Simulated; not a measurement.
SrGaSiH: single-point calculation

- system: SrGaSiH (P3m1, 4 atoms in the cell)
- method: DFT, b3pw, plane waves, PAW

The structure derives from an entry of the Crystallography Open Database. The geometry comes from this level: r2SCAN.

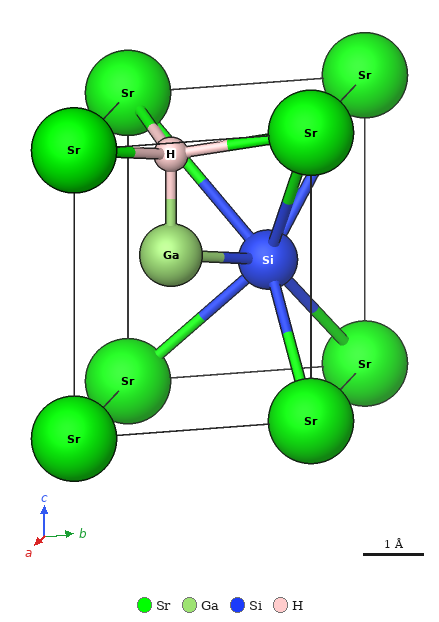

*The structure (ball-and-stick view of the cell of the calculation, seen slightly off an axis).*

The input
```yaml
crystal:
  lattice:
    - [4.1663192728, 0.0, 0.0]
    - [-2.0831596364, 3.6081383305, 0.0]
    - [0.0, 0.0, 4.9785642093]
  atoms:
    - { symbol: Sr, position: [0.0, 0.0, -0.0001162481] }
    - { symbol: Ga, position: [0.6666666667, 0.3333333333, 0.5500370618] }
    - { symbol: Si, position: [0.3333333333, 0.6666666667, 0.4475312214] }
    - { symbol: H, position: [0.6666666667, 0.3333333333, 0.8994479649] }
kpoints:
  mp_grid: { grid: [6, 6, 4] }
hamiltonian:
  xc: b3pw
scf:
  occupations: { method: fixed }
  n_extra_bands: 5
output:
  forces: true
  stress: true
  eigenvalues: true
```

Launch command:
```bash
dft run input.yaml --threads 4 --pin off --max-ram 3686MiB --backend cpu --events-out ev --progress --plain --runs-dir out
```

Output
```
Error: YAML parse error: error: line 14 column 7: hamiltonian.xc: unknown variant `b3pw`, expected one of `lda`, `lda-pw`, `pw92`, `pbe`, `pbesol`, `rpbe`, `revpbe`, `blyp`, `pbe0`, `revpbe0`, `b3lyp`, `b3lyp5`, `hse06`, `wpbeh`, `hiss`, `lc_wpbe`, `cam_b3lyp`, `hf`, `r2scan`, `r2scanh`, `r2scan0`, `r2scan50`
  --> <input>:14:7
   |
12 |   mp_grid: { grid: [6, 6, 4] }
13 | hamiltonian:
14 |   xc: b3pw
   |       ^ hamiltonian.xc: unknown variant `b3pw`, expected one of `lda`, `lda-pw`, `pw92`, `pbe`, `pbesol`, `rpbe`, `revpbe`, `blyp`, `pbe0`, `revpbe0`, `b3lyp`, `b3lyp5`, `hse06`, `wpbeh`, `hiss`, `lc_wpbe`, `cam_b3lyp`, `hf`, `r2scan`, `r2scanh`, `r2scan0`, `r2scan50`
15 | scf:
16 |   occupations: { method: fixed }
   |
```

Outcome

```csv
quantity,value
outcome,refused by the program
space group (tolerance 0.01 Å),P3m1 (156)
hardware,"4 threads of Arm Neoverse V1, 24 GiB of memory available, shared host"
```

Diagnosis

Some settings of this run were drawn to be unusual or wrong. The program refused the input: “YAML parse error: error: line 14 column 7: hamiltonian.xc: unknown variant `b3pw`, expected one of `lda`, `lda-pw`, `pw92`, `pbe`, `pbesol`, `rpbe`, `revpbe`, `blyp`, `pbe0`, `revpbe0`, `b3lyp`, `b3lyp5`, `hse06`, `wpbeh`, `hiss`, `lc_wpbe`, `cam_b3lyp`, `hf`, `r2scan`, `r2scanh`, `r2scan0`, `r2scan50` --> …”

The run behind this (4 atoms in its input) lasted 0.01 s of wall time on 4 threads of Arm Neoverse V1. The machine was shared, and the program was a development build.
